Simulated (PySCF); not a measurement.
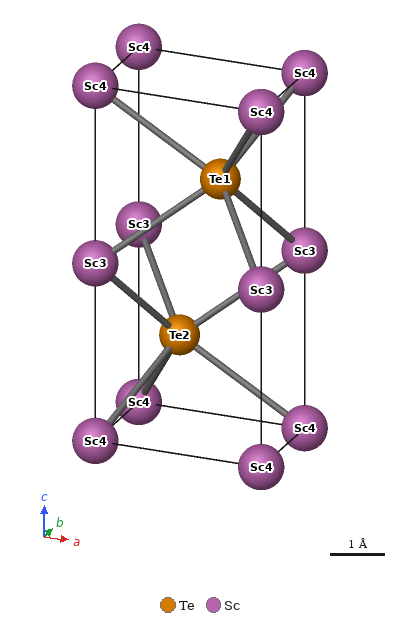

Figure 1. The structure (ball-and-stick view of the cell of the calculation, seen slightly off an axis; atoms are numbered from 1 in the order of the input). An atom can appear more than once, as a periodic image. Near neighbours in the periodic cell (some may lie outside the picture): Te has 6 Sc at 2.92 Å; Sc has 6 Te at 2.92 Å.

Run report: ScTe, ccsd(t) calculation

- system: ScTe (4 atoms in the cell)
- method: Hartree-Fock of a periodic cell in Gaussian orbitals, HF, SZV-MOLOPT-SR/GTH-PADE, CCSD(T) (PySCF 2.14.0)

The structure derives from an entry of the Crystallography Open Database.

### Input file
```python
import json
import numpy as np
from pyscf.pbc import gto, scf, dft, df

cell = gto.Cell()
cell.a = '''
  4.1220000000    0.0000000000    0.0000000000
 -2.0610000000    3.5697567144    0.0000000000
  0.0000000000    0.0000000000    6.7350000000'''
cell.atom = '''
Te   2.0610000002    1.1899189047    5.0512500000
Te  -0.0000000002    2.3798378097    1.6837500000
Sc   0.0000000000    0.0000000000    3.3675000000
Sc   0.0000000000    0.0000000000    0.0000000000'''
cell.unit = 'A'
cell.basis = {'Sc': 'SZV-MOLOPT-SR-GTH-q11', 'Te': 'SZV-MOLOPT-SR-GTH-q6'}
cell.pseudo = {'Sc': 'GTH-PADE-q11', 'Te': 'GTH-PADE-q6'}
cell.ke_cutoff = 227  # hartree
cell.exp_to_discard = 0.02
cell.precision = 1e-08
cell.max_memory = 5040  # MB
cell.verbose = 4
cell.build()

res = {}
kpts = cell.make_kpts([2, 2, 2])
mf = scf.KRHF(cell, kpts, exxdiv='ewald')
mf = mf.density_fit()
mf.with_df._cderi_to_save = 'cderi.h5'
mf.with_df.build(j_only=False)
mf.conv_tol = 1e-08
mf.max_cycle = 60

mf.kernel()
res.update(converged=bool(mf.converged), e_tot=mf.e_tot, nelec=cell.nelectron, nao=cell.nao, mesh=list(map(int, cell.mesh)), a=cell.lattice_vectors().tolist(), coords=cell.atom_coords().tolist(),
           mo_energy=[np.real(x).tolist() for x in mf.mo_energy], mo_occ=[np.real(x).tolist() for x in mf.mo_occ])
res.update(kpts=cell.get_scaled_kpts(kpts).tolist())
res['parts'] = {k: float(np.real(v)) for k, v in mf.scf_summary.items() if np.isscalar(v)}
json.dump(res, open('results.json', 'w'))
if not mf.converged:
    raise SystemExit('SCF not converged')

print('levels (eV)')
for i, kp in enumerate(res['kpts'][:40]):
    print('k %7.4f %7.4f %7.4f  ' % tuple(kp), ' '.join('%.3f' % (x * 27.211386) for x in res['mo_energy'][i][:22]))

# Mulliken populations
dm, s = np.asarray(mf.make_rdm1()), np.asarray(mf.get_ovlp())
sites = cell.aoslice_by_atom()[:, 2:]
tot = np.einsum('kij,kji->i', dm, s).real / len(kpts)
res['mulliken'] = [cell.atom_charge(i) - tot[a0:a1].sum() for i, (a0, a1) in enumerate(sites)]
print('Mulliken charges', np.round(res['mulliken'], 5))

from pyscf.pbc import cc
mycc = cc.KRCCSD(mf)
mycc.max_cycle = 50
mycc.conv_tol = 1e-6
mycc.keep_exxdiv = False
eris = mycc.ao2mo()
mycc.kernel(eris=eris)
res.update(e_corr=mycc.e_corr, e_mp2=float(np.real(mycc.emp2)), post_converged=bool(mycc.converged))
json.dump(res, open('results.json', 'w'))
res['e_t'] = float(np.real(mycc.ccsd_t(eris=eris)))
res['done'] = True
json.dump(res, open('results.json', 'w'))
```

Launched with:
```bash
OMP_NUM_THREADS=4 python -u run.py > log
```

### Log
```
Discarded 0 diffused primitive functions, 0 contracted functions

PySCF version 2.14.0

[INPUT] verbose = 4
[INPUT] num. atoms = 4
[INPUT] num. electrons = 34
[INPUT] charge = 0
[INPUT] spin (= nelec alpha-beta = 2S) = 0
[INPUT] symmetry False subgroup None
[INPUT] Mole.unit = A
[INPUT] Symbol           X                Y                Z      unit          X                Y                Z       unit  Magmom
[INPUT]  1 Te     2.061000000200   1.189918904700   5.051250000000 AA    3.894725543107   2.248620840325   9.545479086709 Bohr   0.0
[INPUT]  2 Te    -0.000000000200   2.379837809700   1.683750000000 AA   -0.000000000378   4.497241681218   3.181826362236 Bohr   0.0
[INPUT]  3 Sc     0.000000000000   0.000000000000   3.367500000000 AA    0.000000000000   0.000000000000   6.363652724473 Bohr   0.0
[INPUT]  4 Sc     0.000000000000   0.000000000000   0.000000000000 AA    0.000000000000   0.000000000000   0.000000000000 Bohr   0.0

nuclear repulsion = -77.6798219057215
number of shells = 10
number of NR pGTOs = 148
number of NR cGTOs = 28
basis = {'Sc': 'SZV-MOLOPT-SR-GTH-q11', 'Te': 'SZV-MOLOPT-SR-GTH-q6'}
ecp = {}
lattice vectors  a1 [7.789451085, 0.000000000, 0.000000000]
                 a2 [-3.894725543, 6.745862522, 0.000000000]
                 a3 [0.000000000, 0.000000000, 12.727305449]
dimension = 3
low_dim_ft_type = None
Cell volume = 668.776
exp_to_discard = 0.02
rcut = 31.510204476086518 (nimgs = [5 5 3])
precision = 1e-08
pseudo = {'Sc': 'GTH-PADE-q11', 'Te': 'GTH-PADE-q6'}
ke_cutoff = 227
    = [55 55 89] mesh (269225 PWs)

******** <class 'pyscf.pbc.df.df.GDF'> ********
auxbasis = None
exp_to_discard = 0.02
len(kpts) = 8
ETB for Te: l = 0, exps = 0.16446709744 * 2^n , n = 0..3
ETB for Te: l = 1, exps = 0.16446709744 * 2^n , n = 0..3
ETB for Te: l = 2, exps = 0.16446709744 * 2^n , n = 0..3
ETB for Sc: l = 0, exps = 0.10885761134 * 2^n , n = 0..7
ETB for Sc: l = 1, exps = 0.10885761134 * 2^n , n = 0..7
ETB for Sc: l = 2, exps = 0.10885761134 * 2^n , n = 0..7
ETB for Sc: l = 3, exps = 0.10885761134 * 2^n , n = 0..7
ETB for Sc: l = 4, exps = 0.10885761134 * 2^n , n = 0..7

WARN: Even tempered Gaussians are generated as DF auxbasis for  Te Sc

Drop 0 primitive fitting functions
make aux basis, num shells = 104, num cGTOs = 472
auxcell.rcut 18.46716913620174

******** <class 'pyscf.pbc.df.rsdf_builder._RSGDFBuilder'> ********
mesh = [ 9  9 13] (1053 PWs)
ke_cutoff = 4.3869158885848405
omega = 0.26006475271063273
exclude_d_aux = True
exclude_dd_block = True
j2c_eig_always = False
has_long_range = True

******** <class 'pyscf.pbc.scf.khf.KRHF'> ********
method = KRHF
initial guess = minao
damping factor = 0
level_shift factor = 0
DIIS = <class 'pyscf.scf.diis.CDIIS'>
diis_start_cycle = 1
diis_space = 8
diis_damp = 0
SCF conv_tol = 1e-08
SCF conv_tol_grad = None
SCF max_cycles = 60
direct_scf = True
direct_scf_tol = 1e-13

******** PBC SCF flags ********
N kpts = 8
Exchange divergence treatment (exxdiv) = ewald
    madelung (= occupied orbital energy shift) = 0.1436306161557226
    Total energy shift due to Ewald probe charge = -1/2 * Nelec*madelung = -2.44172047465
DF object = <pyscf.pbc.df.df.GDF object>
Set gradient conv threshold to 0.0001
IndexError: index 1 is out of bounds for axis 0 with size 1
```

### Outcome

```csv
quantity,value
outcome,refused by the program
space group (tolerance 0.01 Å),P6₃/mmc (194)
hardware,"4 threads of Intel Xeon (Sapphire Rapids), 16 GiB of memory available, shared host"
```

The program refused the input: “IndexError: index 1 is out of bounds for axis 0 with size 1”

Timing: the PySCF run behind this (4 atoms in its input) lasted 40 s of wall time on 4 threads of Intel Xeon Platinum 8488C (Sapphire Rapids). The machine was shared, so the time is rough.
